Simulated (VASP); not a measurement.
## A series of single points on Ni3Ge

System: Ni3Ge (Pm-3m, 4 atoms in the cell).
Method: Kohn-Sham DFT of a periodic cell, PBE, VASP PAW PBE potentials, recommended, spin-polarised (VASP 6.6.1).

The 7 runs differ only in the geometry, by an even scaling of the cell at fixed fractional positions. The structure derives from a Materials Project entry.

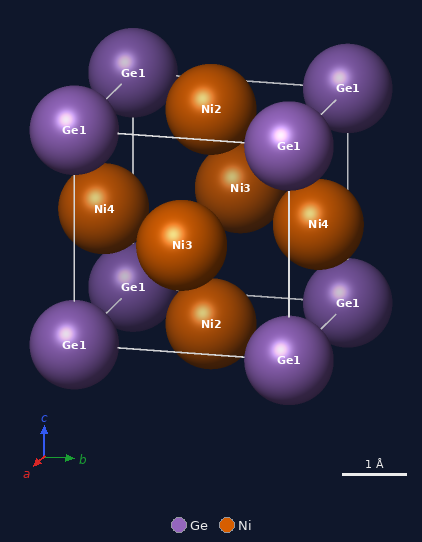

Figure 1. The structure of run 4 (spheres-only view of the cell of the calculation, seen slightly off an axis; atoms are numbered from 1 in the order of the input).

**INCAR of run 4**
```
PREC = Accurate
ENCUT = 520
EDIFF = 1E-7
ISMEAR = -1
SIGMA = 0.05
LREAL = False
LASPH = True
NELM = 100
ALGO = Normal
ISIF = 2
LWAVE = False
LCHARG = False
ISPIN = 2
MAGMOM = 0 1 1 1
LORBIT = 11
LMAXMIX = 4
GGA = PE
NBANDS = 34
```

**KPOINTS of run 4**
```
Automatic mesh
0
Gamma
  8 8 8
```

**POSCAR of run 4**
```
Ni3Ge
1.0
    3.5303341067      0.0000000000      0.0000000000
    0.0000000000      3.5303341067      0.0000000000
    0.0000000000      0.0000000000      3.5303341067
Ge Ni
1 3
Direct
    0.0000000000      0.0000000000      0.0000000000
    0.5000000000      0.5000000000      0.0000000000
    0.0000000000      0.5000000000      0.5000000000
    0.5000000000      0.0000000000      0.5000000000
```

Command:
```bash
cat potpaw_PBE.64/Ge_d/POTCAR potpaw_PBE.64/Ni/POTCAR > POTCAR
mpirun -np 1 vasp_std > vasp.out
```

Run 2 has the same physical settings and fractional positions; its lattice vectors (Å) are:
```
   3.482621    0.000000    0.000000
   0.000000    3.482621    0.000000
   0.000000    0.000000    3.482621
```

**Results, with one run withheld**

| run | volume per atom (Å³) | free energy per atom, from the lowest run given (meV) | pressure (GPa) |
| --- | --- | --- | --- |
| 1 | 10.340 | 79.31 | 25.02 |
| 2 | 10.560 | ? | ? |
| 3 | 10.780 | 27.05 | 13.48 |
| 4 | 11.000 | 11.95 | 8.62 |
| 5 | 11.220 | 3.16 | 4.28 |
| 6 | 11.440 | 0.00 | 0.41 |
| 7 | 11.660 | 1.87 | −3.05 |

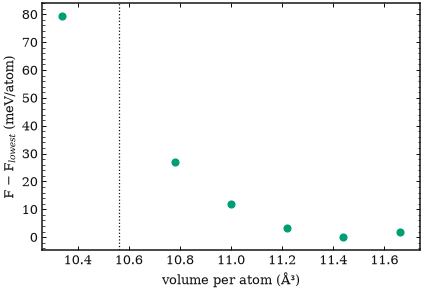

Figure 2. Free energy per atom of the runs given; the dotted line marks run 2.

Fit the runs given and predict run 2.

A cubic polynomial in V^(−2/3) (the Birch–Murnaghan form), fitted to the 6 runs given, misses them by under 0.01 meV per atom. With x = V^(−2/3) − 0.20146 Å⁻², it reads F = 9.0025 + 3803 x + 4.045e+05 x² + 8.8426e+05 x³ (meV per atom). At run 2 it gives 49.22 meV per atom, and the run itself gives 49.22. The slope of the fit gives a pressure −dF/dV of 18.92 GPa there, and the run prints 18.92 GPa. The fit has its minimum at 11.464 Å³ per atom, where V d²F/dV² gives 188 GPa: the bulk modulus at this level, since symmetry fixes the shape and the positions.

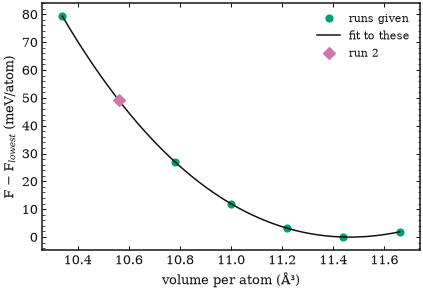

Figure 3. The fit and the withheld run.

**OSZICAR and lines of OUTCAR (run 2)**
```
N       E                     dE             d eps       ncg     rms          rms(c)
DAV:   1     0.311218555635E+03    0.31122E+03   -0.18917E+04  5500   0.296E+03
DAV:   2     0.158690703127E+02   -0.29535E+03   -0.27470E+03  4768   0.472E+02
DAV:   3    -0.234156866069E+02   -0.39285E+02   -0.38074E+02  5054   0.149E+02
DAV:   4    -0.246082292527E+02   -0.11925E+01   -0.11900E+01  5382   0.297E+01
DAV:   5    -0.246319551752E+02   -0.23726E-01   -0.23723E-01  6532   0.361E+00    0.194E+01
DAV:   6    -0.241528503854E+02    0.47910E+00   -0.19474E+01  5484   0.671E+01    0.142E+01
DAV:   7    -0.219944792226E+02    0.21584E+01   -0.87260E+00  5416   0.395E+01    0.422E+00
DAV:   8    -0.219169343266E+02    0.77545E-01   -0.24910E-01  6052   0.431E+00    0.136E+00
DAV:   9    -0.219071831924E+02    0.97511E-02   -0.15629E-02  6430   0.137E+00    0.515E-01
DAV:  10    -0.219057696078E+02    0.14136E-02   -0.16655E-03  6582   0.458E-01    0.185E-01
DAV:  11    -0.219058148535E+02   -0.45246E-04   -0.64893E-04  6904   0.316E-01    0.776E-02
DAV:  12    -0.219058405347E+02   -0.25681E-04   -0.12073E-04  6064   0.110E-01    0.323E-02
DAV:  13    -0.219058377722E+02    0.27626E-05   -0.13773E-05  6464   0.538E-02    0.911E-03
DAV:  14    -0.219058379993E+02   -0.22712E-06   -0.13459E-06  6198   0.109E-02    0.577E-03
DAV:  15    -0.219058380397E+02   -0.40345E-07   -0.36702E-07  4542   0.877E-03
   1 F= -.21905838E+02 E0= -.21897108E+02  d E =-.174609E-01  mag=     0.0002
[... from OUTCAR:]
  free energy    TOTEN  =       -21.90583804 eV
  energy without entropy =      -21.88837717  energy(sigma->0) =      -21.89710761
 E-fermi :  10.9964     XC(G=0): -13.7242     alpha+bet :-18.3037
  free  energy   TOTEN  =       -21.9058380397 eV
  energy  without entropy=      -21.8883771731  energy(sigma->0) =      -21.89710761
```

Wall times with 4 atoms in the input: PBE equation of state (6 runs), 80 to 95 s each; PBE single point, 90 s. They ran on one MPI rank of Intel Xeon Platinum 8488C (Sapphire Rapids). Each time covers all that its run computed. The hosts were shared, so the times are rough.
